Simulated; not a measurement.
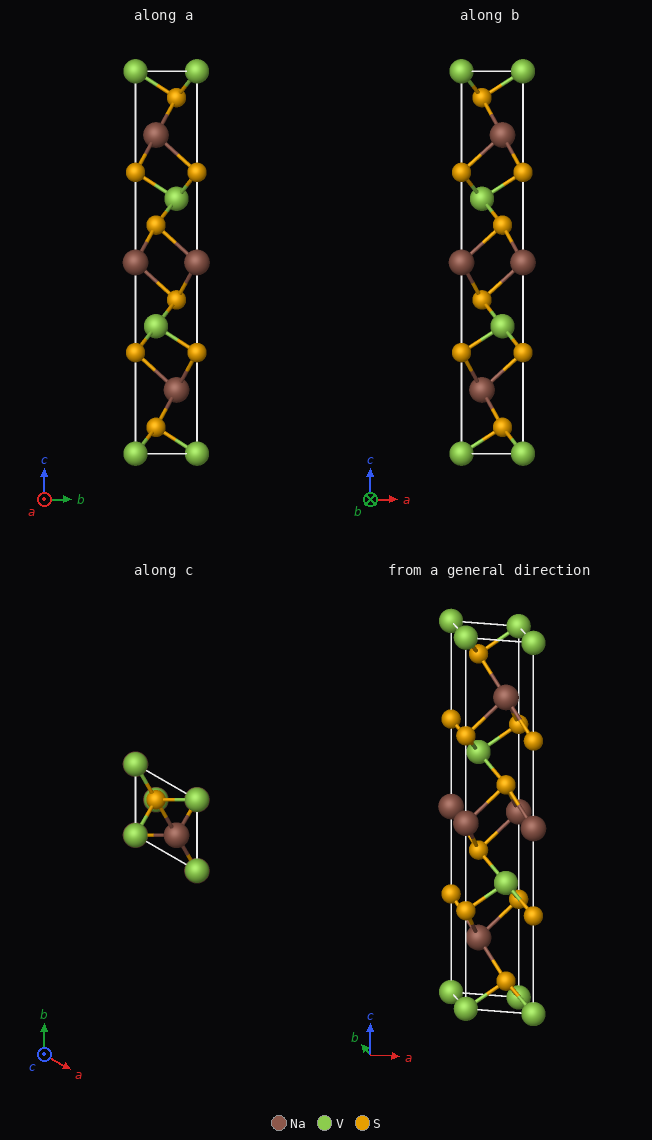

The crystal in a ball-and-stick representation, seen along the a axis, along the b axis, along the c axis and from a general direction. One conventional unit cell is framed, with atoms on its boundary repeated.

The lattice constants are a = 3.60 Å, b = 3.60 Å, c = 19.38 Å, α = 90.00°, β = 90.00°, γ = 120.00°.

> Formula?

NaVS2. The cell holds 3 Na, 3 V, 6 S, counting shared atoms by their share.

> Space group?

R-3m (No. 166), with Na on 3b, V on 3a and S on 6c.

> What is the topology of the bonding, in broad terms?

With all bonds counted the structure is a three-dimensional framework. Leaving out the bonds to Na, what remains is VS2 layers parallel to (001).

It derives from a structure listed in the Materials Project. Earlier steps of the study, as a rule a relaxation of our own, may have changed the cell and positions, so they can lie some per cent off the listed ones. An electronic-structure calculation with the program was run on it.

A run of the calculation behind this (4 atoms in its input) took 37 s on 2 threads of AMD EPYC 9R45 (Zen 5), with a peak memory of 1.2 GiB. The host was shared, so the time is rough. The program was a development build.
